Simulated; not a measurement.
**Geometry relaxation, with input and output: ZnSe (part 1 of 3)**

System: ZnSe (interface cell, 24 atoms in the cell).
Method: DFT PBE, scalar-relativistic, plane waves, PAW, no spin polarisation.

The structure derives from an entry of the Crystallography Open Database. It belongs to a series of runs on one base structure; here: symmetric tilt boundary Sigma 3 (1 1 1), mirror between the next planes, shift [0, 0], species swapped.

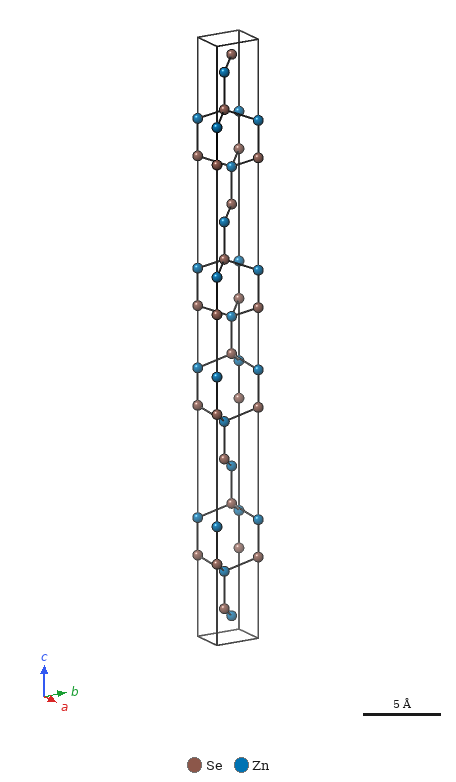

Figure 1. The structure as given in the input (ball-and-stick view of the cell of the calculation, seen slightly off an axis). Near neighbours in the crystal (not all of them lie inside the picture): Se has 4 Zn at 2.48 to 2.49 Å; Zn has 4 Se at 2.48 to 2.49 Å.

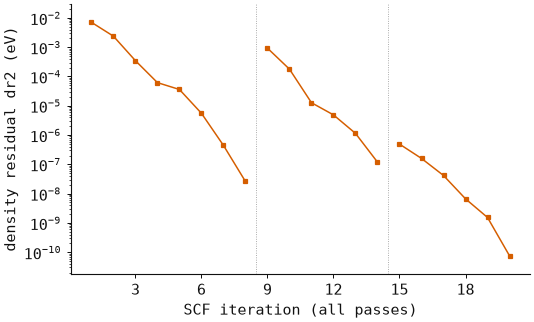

Figure 2. Convergence of the self-consistent field: density residual dr2 against the SCF iteration. The dotted lines part the SCF passes of the relaxation: geometry steps, rejected trials and re-solves on a re-selected basis. The passes take 8, 6 and 6 iterations.

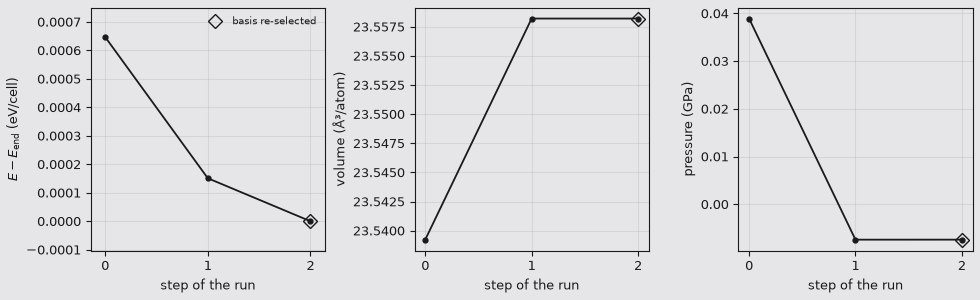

Figure 3. Progress of the relaxation, step by step (the first geometry is step 0 here and step 1 in the log). The largest move relative to the cell is that of Se23, 0.009 Å. By element the largest moves are Se 0.009 Å, Zn 0.008 Å. Cell: a = b stay at 4.053 Å, c 39.711 → 39.743 Å (+0.1 %). Volume +0.1 %. Among the contacts that change: Se12–Zn24 2.475 → 2.486 Å. After 1 geometry step the energy has fallen by 0.5 meV per cell of the calculation. The largest force component goes from 0.066 to 0.017 eV/Å. Pressure: 0.04 GPa at the start and −0.01 GPa at the end. A last SCF at the same geometry on a re-selected plane-wave basis shifts the energy by −0.2 meV per cell of the calculation. (Atoms are counted from 1 in the order of the input.)

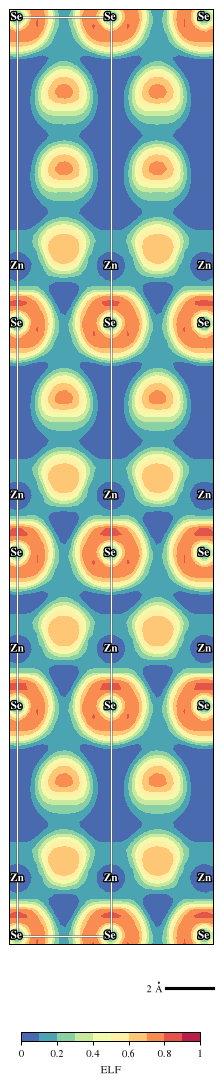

Figure 4. ELF on the (100) plane of the calculation cell. Atoms in the plane: Se and Zn. Zn–Se (2.48 Å): the ELF is about 0.60 at the midpoint. In a PAW calculation such maps are meaningful between the atoms, not at the nuclei.

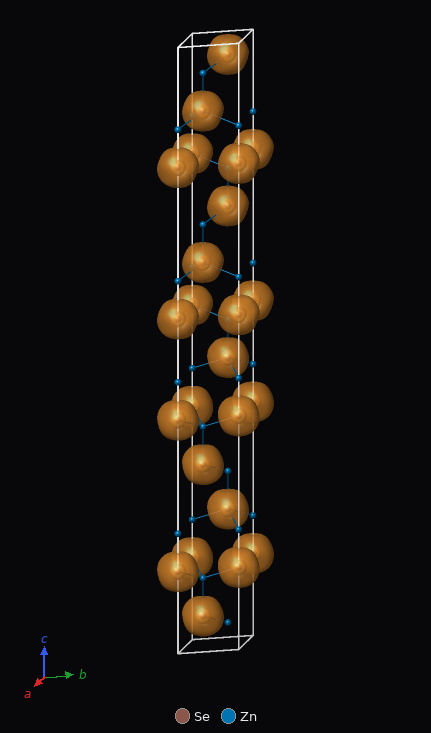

Figure 5. Isosurface of the ELF at 0.6 (orange), seen slightly off an axis. Only the valence region is drawn (cores and ρ < 0.01 e/Å³ removed). Sticks mark near contacts. The outline is the calculation cell. Along the contacts the grid gives the following. Zn–Se (2.48 Å): the ELF is about 0.60 at the midpoint.

The input and output of the run follow.

**The input**
```yaml
crystal:
  lattice:
    - [4.0530231346, 0.0, 0.0]
    - [-2.0265115673, 3.5100209967, 0.0]
    - [0.0, 0.0, 39.711354382]
  atoms:
    - { symbol: Se, position: [0.6666666667, 0.3333333333, 0.0521666667] }
    - { symbol: Zn, position: [0.3333333333, 0.6666666667, 0.0313333333] }
    - { symbol: Zn, position: [0.6666666667, 0.3333333333, 0.1146666667] }
    - { symbol: Se, position: [0.0, 1.0, 0.1355] }
    - { symbol: Zn, position: [0.0, 1.0, 0.198] }
    - { symbol: Se, position: [0.6666666667, 0.3333333333, 0.3021666667] }
    - { symbol: Se, position: [0.3333333333, 0.6666666667, 0.2188333333] }
    - { symbol: Zn, position: [0.3333333333, 0.6666666667, 0.2813333333] }
    - { symbol: Zn, position: [0.6666666667, 0.3333333333, 0.3646666667] }
    - { symbol: Se, position: [0.0, 1.0, 0.3855] }
    - { symbol: Zn, position: [0.0, 1.0, 0.448] }
    - { symbol: Se, position: [0.3333333333, 0.6666666667, 0.4688333333] }
    - { symbol: Zn, position: [0.6666666667, 0.3333333333, 0.9478333333] }
    - { symbol: Se, position: [0.3333333333, 0.6666666667, 0.9686666667] }
    - { symbol: Se, position: [0.6666666667, 0.3333333333, 0.8853333333] }
    - { symbol: Zn, position: [0.0, 1.0, 0.8645] }
    - { symbol: Se, position: [0.0, 1.0, 0.802] }
    - { symbol: Zn, position: [0.6666666667, 0.3333333333, 0.6978333333] }
    - { symbol: Zn, position: [0.3333333333, 0.6666666667, 0.7811666667] }
    - { symbol: Se, position: [0.3333333333, 0.6666666667, 0.7186666667] }
    - { symbol: Se, position: [0.6666666667, 0.3333333333, 0.6353333333] }
    - { symbol: Zn, position: [0.0, 1.0, 0.6145] }
    - { symbol: Se, position: [0.0, 1.0, 0.552] }
    - { symbol: Zn, position: [0.3333333333, 0.6666666667, 0.5311666667] }
basis:
  ecutwfc: 420
kpoints:
  mp_grid: { grid: [12, 12, 1] }
hamiltonian:
  xc: pbe
scf:
  occupations: { method: gaussian, width: 0.05 }
output:
  forces: true
  stress: true
  eigenvalues: true
  populations: true
  write_density: true
  write_potential: true
  elf: true
  volumetric_format: npy
relax:
  adjacent_minimum: "off"
  f_tol: 0.02
  max_steps: 60
  cell: { fix: [a, b, alpha, beta, gamma], stress_tol: 0.1 }
```

Command:
```bash
dft run input.yaml --threads 2 --pin off --max-ram 5120MiB --backend cpu --events-out ev --progress --plain --runs-dir out
```

**What the program printed**
```
Engine: dft, x86_64-unknown-linux-gnu
Pseudopotentials: kind: paw
Pseudopotential: Se, paw, valence charge 16, recommended cutoff 420 eV (normal), Se.paw
Pseudopotential: Zn, paw, valence charge 12, recommended cutoff 420 eV (normal), Zn.paw
Functional definition: PBE
  parameter kappa = 0.804
  parameter beta = 0.06672455060314922
  exchange = pbe_x(kappa = kappa, mu = beta*pi^2/3)
  correlation = pbe_c(beta = beta)
Crystal: 24 atoms, lattice volume = 564.942 Å³
Basis set: ecut = 420 eV, 11053 PW (Γ), exchange–correlation on 60×60×540 points (8 copies of the dense FFT grid, shifted against one another)
Bands: 202, of which v1, the nominal top of the filled ones, is band 168 counted from 1 (167 counted from 0)
Symmetry: 6 space group operations
Space group: P3m1 (ITA 156), of the structure as read, at distance tolerance 8.3e-5 Å
k-points: 19 of 144 (time reversal used)
Non-local potential: Se, projectors of the file, l = 0: 2, l = 1: 2, l = 2: 3, l = 3: 1
Non-local potential: Zn, projectors of the file, l = 0: 2, l = 1: 2, l = 2: 3, l = 3: 1
PAW form: soft (Blöchl's): semilocal exchange-correlation on the pseudo side does not see the compensation charge
PAW one-centre angular grid: Se, 590 points (default); XC on 64 Gauss nodes
PAW one-centre angular grid: Zn, 590 points (default); XC on 64 Gauss nodes
Initial density: superposition of atomic densities (neutral atoms: chi_scale 0, normalization atom), corrected by the library's trained network
Initial wavefunctions: pseudopotential atomic-orbital guess
Functional: x = pbe(κ = 0.804, μ = 0.2195149727645171), c = pbe(β = 0.06672455060314922)
SCF iter   1: F=—  HF=-105474.428449 eV  |F-HF|=—  |Δ(HF+E_count)|=         —  Δρ=8.31e-4  dr2=7.09e-3  ethr=1.77e-3  ⟨swp⟩=6.1  Hψ=14890  notcnv=0  defer=49
preconditioner: auto → Resta (q_TF=auto, 2.502 Å⁻¹)  ε∞=5.5  [insulator: Δε(μ)=1.155 eV  Ē_g=10.861 eV  σ=0.050 eV  W_gap=1.00  n_scr=168 (ndim 8)  ℏωp=23.0 eV  f_vac=0.127  D(μ)=0.00/eV (n_scr^D=0)  ε∞_Penn≈5.5]
SCF iter   2: F=—  HF=-105474.426522 eV  |F-HF|=—  |Δ(HF+E_count)|=   1.93e-3  Δρ=4.98e-4  dr2=2.38e-3  ethr=2.11e-6  ⟨swp⟩=2.0  Hψ=7619  notcnv=0  defer=189
SCF iter   3: F=—  HF=-105474.426901 eV  |F-HF|=—  |Δ(HF+E_count)|=   3.79e-4  Δρ=3.43e-4  dr2=3.47e-4  ethr=7.09e-7  ⟨swp⟩=2.0  Hψ=6504  notcnv=0  defer=189
SCF iter   4: F=—  HF=-105474.426538 eV  |F-HF|=—  |Δ(HF+E_count)|=   3.63e-4  Δρ=1.02e-4  dr2=6.17e-5  ethr=1.03e-7  ⟨swp⟩=2.0  Hψ=6504  notcnv=0  defer=189
SCF iter   5: F=—  HF=-105474.426678 eV  |F-HF|=—  |Δ(HF+E_count)|=   1.41e-4  Δρ=7.38e-5  dr2=3.60e-5  ethr=1.84e-8  ⟨swp⟩=2.0  Hψ=6504  notcnv=0  defer=189
SCF iter   6: F=—  HF=-105474.426676 eV  |F-HF|=—  |Δ(HF+E_count)|=   2.24e-6  Δρ=2.19e-5  dr2=5.54e-6  ethr=1.07e-8  ⟨swp⟩=2.0  Hψ=6503  notcnv=0  defer=189
SCF iter   7: F=—  HF=-105474.426682 eV  |F-HF|=—  |Δ(HF+E_count)|=   6.51e-6  Δρ=8.17e-6  dr2=4.44e-7  ethr=1.65e-9  ⟨swp⟩=2.0  Hψ=6504  notcnv=0  defer=189
SCF iter   8: F=-105474.426683 eV  HF=-105474.426683 eV  |F-HF|=2.56e-8  |Δ(HF+E_count)|=   2.38e-7  Δρ=1.91e-6  dr2=2.60e-8  ethr=2.98e-11  ⟨swp⟩=13.8  Hψ=35296  notcnv=0
SCF 1 converged in 8 iterations: F = -105474.426683 eV  dr2 = 2.60e-8
  greatest PAW one-centre occupation: 1.000 electrons in one spin orbital (limit 2), on the Se atom at site 11 (counted from 0), in its partial waves of l = 2
relax step   1: F+E_penalty+E_count = -105474.42668267 eV  Δ(F+E_penalty+E_count) = +0.000e0 eV  max|allowed force component| = 6.645e-2 eV/Å  Δτ_max = 0.0000 Å  P = +0.039 GPa  Ω = 564.942 Å³  fix = [a, b, alpha, beta, gamma]  reactions: a +0.013, b +0.013 GPa  (8 SCF iters, dr2 threshold 1.00e-7 eV, accepted)
Crystal: 24 atoms, lattice volume = 565.397 Å³
Initial density: handed on by an earlier stage of this run
Initial wavefunctions: those handed on with the density
iter 1 solved again at ethr=2.77e-7 eV; its pass at ethr=3.10e-3 eV (dr2=9.31e-4 eV) is discarded
SCF iter   1: F=—  HF=-105474.427381 eV  |F-HF|=—  |Δ(HF+E_count)|=         —  Δρ=5.15e-4  dr2=9.28e-4  ethr=2.77e-7  ⟨swp⟩=2.9  Hψ=14451  notcnv=0
preconditioner: auto → Resta (q_TF=auto, 2.502 Å⁻¹)  ε∞=5.5  [insulator: Δε(μ)=1.158 eV  Ē_g=10.852 eV  σ=0.050 eV  W_gap=1.00  n_scr=168 (ndim 8)  ℏωp=23.0 eV  f_vac=0.125  D(μ)=0.00/eV (n_scr^D=0)  ε∞_Penn≈5.5]
SCF iter   2: F=—  HF=-105474.427125 eV  |F-HF|=—  |Δ(HF+E_count)|=   2.55e-4  Δρ=2.50e-4  dr2=1.78e-4  ethr=2.76e-7  ⟨swp⟩=2.3  Hψ=5567  notcnv=0
SCF iter   3: F=—  HF=-105474.427180 eV  |F-HF|=—  |Δ(HF+E_count)|=   5.47e-5  Δρ=5.81e-5  dr2=1.27e-5  ethr=5.30e-8  ⟨swp⟩=2.0  Hψ=6915  notcnv=0
SCF iter   4: F=—  HF=-105474.427180 eV  |F-HF|=—  |Δ(HF+E_count)|=   2.95e-7  Δρ=3.29e-5  dr2=4.88e-6  ethr=3.79e-9  ⟨swp⟩=2.0  Hψ=5665  notcnv=0
SCF iter   5: F=—  HF=-105474.427179 eV  |F-HF|=—  |Δ(HF+E_count)|=   9.91e-7  Δρ=1.31e-5  dr2=1.14e-6  ethr=1.45e-9  ⟨swp⟩=2.0  Hψ=5557  notcnv=0
SCF iter   6: F=-105474.427179 eV  HF=-105474.427179 eV  |F-HF|=3.52e-8  |Δ(HF+E_count)|=   6.10e-9  Δρ=3.78e-6  dr2=1.19e-7  ethr=8.21e-11  ⟨swp⟩=10.6  Hψ=31503  notcnv=0
SCF 2 converged in 6 iterations: F = -105474.427179 eV  dr2 = 1.19e-7
relax step   2: F+E_penalty+E_count = -105474.42717883 eV  Δ(F+E_penalty+E_count) = -4.962e-4 eV  max|allowed force component| = 1.664e-2 eV/Å  Δτ_max = 0.0090 Å  P = -0.007 GPa  Ω = 565.397 Å³  energy of the carried Pulay correction = -1.448e-4 eV  fix = [a, b, alpha, beta, gamma]  reactions: a -0.014, b -0.014 GPa  (6 SCF iters, dr2 threshold 2.76e-7 eV, accepted)
Initial wavefunctions: pseudopotential atomic-orbital guess (no wavefunctions were taken with the density)
iter 1 solved again at ethr=2.10e-8 eV; its pass at ethr=3.10e-3 eV (dr2=7.06e-5 eV) is discarded
SCF iter   1: F=—  HF=-105474.426601 eV  |F-HF|=—  |Δ(HF+E_count)|=         —  Δρ=5.70e-5  dr2=4.91e-7  ethr=2.10e-8  ⟨swp⟩=3.1  Hψ=27053  notcnv=0
SCF iter   2: F=—  HF=-105474.427167 eV  |F-HF|=—  |Δ(HF+E_count)|=   5.66e-4  Δρ=2.89e-5  dr2=1.59e-7  ethr=1.46e-10  ⟨swp⟩=2.0  Hψ=6722  notcnv=0
SCF iter   3: F=—  HF=-105474.427325 eV  |F-HF|=—  |Δ(HF+E_count)|=   1.58e-4  Δρ=5.73e-6  dr2=4.16e-8  ethr=4.72e-11  ⟨swp⟩=2.0  Hψ=5768  notcnv=0
SCF iter   4: F=—  HF=-105474.427330 eV  |F-HF|=—  |Δ(HF+E_count)|=   4.72e-6  Δρ=1.08e-6  dr2=6.64e-9  ethr=1.24e-11  ⟨swp⟩=2.0  Hψ=5659  notcnv=0
SCF iter   5: F=—  HF=-105474.427330 eV  |F-HF|=—  |Δ(HF+E_count)|=   7.99e-8  Δρ=5.82e-7  dr2=1.53e-9  ethr=1.98e-12  ⟨swp⟩=2.0  Hψ=6727  notcnv=0
SCF iter   6: F=-105474.427330 eV  HF=-105474.427330 eV  |F-HF|=7.28e-11  |Δ(HF+E_count)|=   4.53e-8  Δρ=1.02e-7  dr2=7.51e-11  ethr=1.00e-12  ⟨swp⟩=6.3  Hψ=20037  notcnv=0
SCF 3 converged in 6 iterations: F = -105474.427330 eV  dr2 = 7.51e-11
relax step   3: F+E_penalty+E_count = -105474.42733016 eV  Δ(F+E_penalty+E_count) = -1.513e-4 eV  max|allowed force component| = 1.661e-2 eV/Å  Δτ_max = 0.0000 Å  P = -0.007 GPa  Ω = 565.397 Å³  fix = [a, b, alpha, beta, gamma]  reactions: a -0.014, b -0.014 GPa  stress off target by 5.08e-3 GPa on what of the cell is left free  SCF on the basis re-selected at this cell (its energy is not comparable with the rows above)  (6 SCF iters)
basis re-selected at this cell: Δ(F+E_penalty+E_count) = -1.513e-4 eV, ΔP = +0.000 GPa vs the last step (what re-selecting the basis moved, of the pressure what is left beyond the Pulay correction that the steps carried, after the strain that the cell walked since its last selection, with what the two solves' SCF thresholds leave and, on support functions, any second-order correction that the steps lacked; it is no measure of the basis error at this ecutwfc). This SCF's stress stands 5.08e-3 GPa from its target on what of the cell is left free (relax.cell.stress_tol is 1.00e-1 GPa) and its largest allowed force component is 1.66e-2 eV/Å (relax.f_tol is 2.00e-2 eV/Å): within both
SCF converged after 6 iterations
Free energy (F): -105474.427330 eV
Harris-Foulkes:  -105474.427330 eV  (|F-HF|=7.28e-11)
Internal energy: -105474.427330 eV  (E = F + TS)
E sigma→0 (E₀):  -105474.427330 eV
Fermi energy:    6.896256 eV
--- Per-component energies (eV) ---
  E_band       = -4702.201666
  E_kinetic    = 2991.955395
  E_local      = -53328.180695  (includes V_loc(G=0)·N_el)
  E_nonlocal   = 224.397302
  E_hartree    = 24676.161255
  E_xc         = -2892.293337
  E_vxc        = -1795.785606  (∫ρ·V_xc dr)
  E_paw        = -44877.339101  (= ΣΔE_a)
  E_vpaw       = -2146.900058  (= ΣTr[D̂ρ^β])
  E_aug_tail   = -0.011192  (compensation charges beyond the density's cutoff)
  E_ewald      = -32269.116957
  E_smearing   = -0.000000  (= −TS)
  E_closure    = -0.000000  (closes the sum)
  Σ components = -105474.427330   (vs F -105474.427330, Δ=0.00e0)
--- Forces (eV/Å), atoms counted from 1 ---
  atom   1  Se     0.00000000     0.00000000    -0.00045094
  atom   2  Zn     0.00000000    -0.00000000    -0.00313107
  atom   3  Zn     0.00000000    -0.00000000    -0.00015016
  atom   4  Se     0.00000000     0.00000000    -0.00097292
  atom   5  Zn     0.00000000    -0.00000000     0.00035116
  atom   6  Se     0.00000000     0.00000000    -0.00103639
  atom   7  Se     0.00000000     0.00000000    -0.00068863
  atom   8  Zn     0.00000000    -0.00000000     0.00015772
  atom   9  Zn     0.00000000    -0.00000000     0.00005763
  atom  10  Se     0.00000000     0.00000000     0.00103545
  atom  11  Zn     0.00000000    -0.00000000     0.00101552
  atom  12  Se     0.00000000     0.00000000    -0.00892977
  atom  13  Zn    -0.00000000     0.00000000    -0.00069187
  atom  14  Se     0.00000000    -0.00000000     0.00364944
  atom  15  Se     0.00000000    -0.00000000     0.00109478
  atom  16  Zn    -0.00000000     0.00000000     0.00063997
  atom  17  Se     0.00000000    -0.00000000    -0.00032965
  atom  18  Zn     0.00000000     0.00000000     0.00071689
  atom  19  Zn     0.00000000     0.00000000     0.00068503
  atom  20  Se     0.00000000    -0.00000000     0.00017002
  atom  21  Se    -0.00000000    -0.00000000    -0.00027150
  atom  22  Zn     0.00000000     0.00000000    -0.00027844
  atom  23  Se     0.00000000    -0.00000000    -0.00925531
  atom  24  Zn    -0.00000000     0.00000000     0.01661179
  max |Σ_I F_I| component: 1.23e-6 eV/Å
--- Stress (GPa, compression-positive) ---
       -0.013665       0.000000       0.000000
        0.000000      -0.013665       0.000000
        0.000000       0.000000       0.005081
  P = ⅓ Tr σ = -0.0074 GPa (-0.074 kbar)
--- Band table (eV; the first three rows and the last of 19) ---
```

Cost: a run of the PBE cell relaxation behind this (24 atoms in its input) took 7.1 min of wall time on 2 threads of Intel Xeon Platinum 8259CL (Skylake/Cascade Lake), with a peak memory of 2.5 GiB. The host was shared, and the program was a development build.
